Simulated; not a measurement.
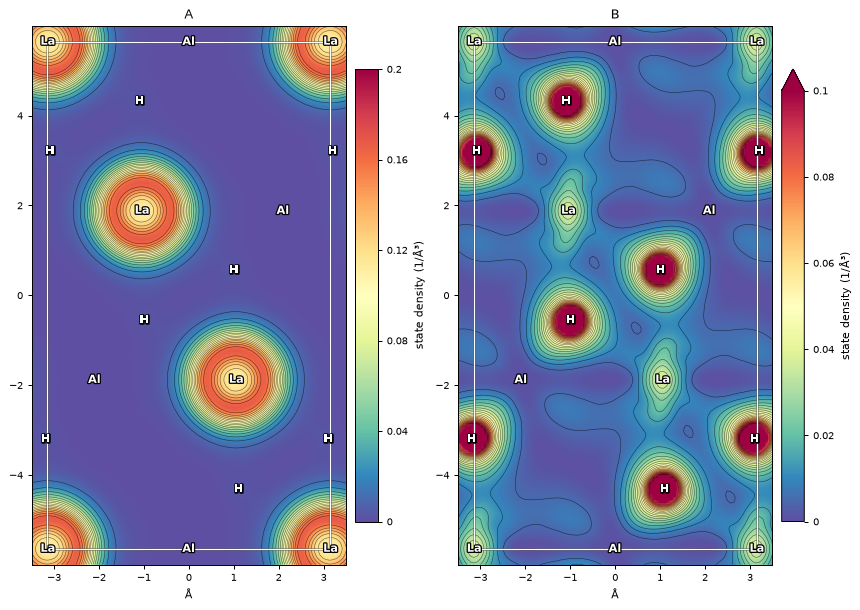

LaAlH₆: densities of the states in two energy windows, on the (110) plane of the conventional cell.

Space group R-3m. The cell comes from a database of computed structures, not from a measurement.

Level of theory: DFT r2SCAN, scalar-relativistic, plane waves, PAW.

In a PAW calculation such maps are meaningful between the atoms, not at the nuclei.

Question: Match the panels to the energy ranges (zero at the valence-band maximum): −15.7 to −15.1 eV and −0.6 to 0.0 eV.

Answer: Panel A: −15.7 to −15.1 eV, a separate group of bands (semicore or deep states), mainly La 5p (95 %).
Panel B: −0.6 to 0.0 eV, the top of the valence band, mainly H 1s (75 %) and La 5d (15 %).
The characters are Löwdin shares on a minimal set of atomic orbitals.

Of two timed runs behind this (inputs of 8 atoms), the shorter took 14 s of wall time and the longer 50 s, on 2 threads of Arm Neoverse N1. The hosts were shared, and the program was a development build.
